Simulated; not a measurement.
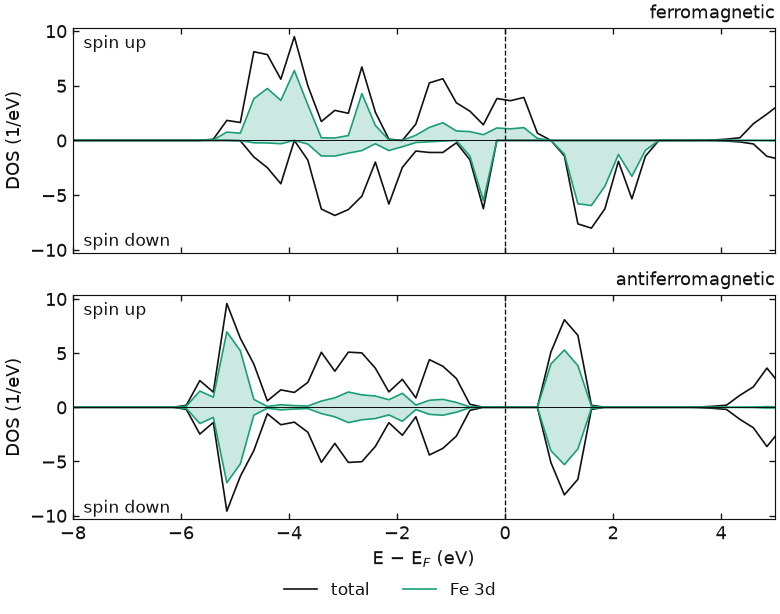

Spin-resolved densities of states of RbFeS2, space group C2/c (No. 15), 8 atoms in the cell, in two magnetic states on the same cell (spin down negative; each from its own Fermi level). DFT with r2SCAN, PAW plane waves, spin-polarised, 3×3×4 k mesh, 500 eV cutoff.

How does the magnetic order change the electronic structure?

Answer. Ferromagnetic: net moment 6.0 μB, local moments 6.5 μB in all, half-metal; antiferromagnetic: net moment 0.0 μB, local moments 7.6 μB in all, gap 1.31 eV.

Which of these states is lowest in energy?

Answer. The antiferromagnetic one; the ferromagnetic state lies 151 meV an atom higher. Other orders weren't compared here.

Time and hardware: of two timed runs behind this (inputs of 8 atoms), the shorter took 2.9 min of wall time and the longer 5.1 min, on one thread (processor not recorded). The program was a development build.
